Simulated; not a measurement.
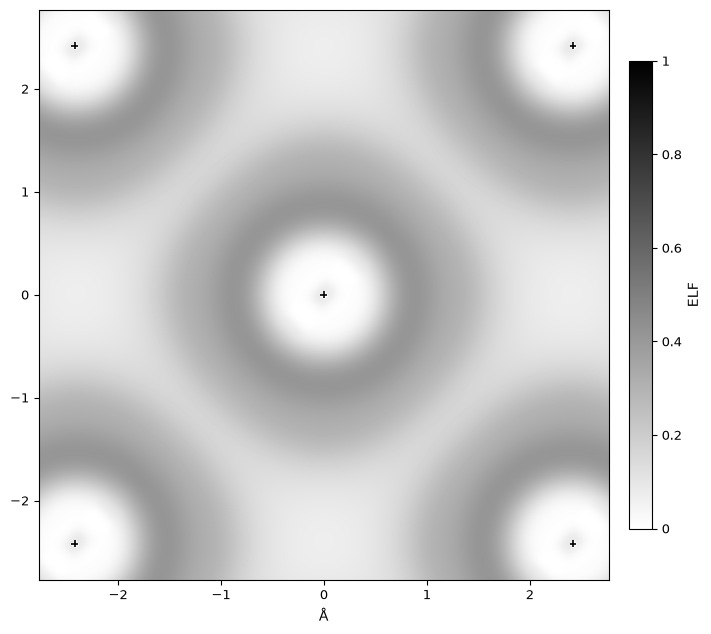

The ELF on a plane through atoms (crosses mark nuclei in the plane).

Theory: DFT PBEsol, scalar-relativistic, plane waves, PAW.

Candidates:
A. Ta$_{2}$Se, a = 3.35 Å, b = 3.35 Å, c = 9.93 Å, α = 90.00°, β = 90.00°, γ = 90.00°. Space group P4/nmm.
B. Tl, a = 4.84 Å, b = 4.84 Å, c = 4.84 Å, α = 90.00°, β = 90.00°, γ = 90.00°. Space group Fm-3m; computed without spin polarisation.

Which system is this?

Candidate B: Tl on the (100) plane of the conventional cell, which holds Tl. Tl–Tl (3.42 Å): the ELF is about 0.15 at the midpoint: no localised pair shows between them.

Cost: of two timed runs behind this (PBEsol cell relaxation), the shorter took 4.3 s of wall time and the longer 1.7 min, on 2 threads of Arm Neoverse V1. The hosts were shared with other jobs. The program was a development build.
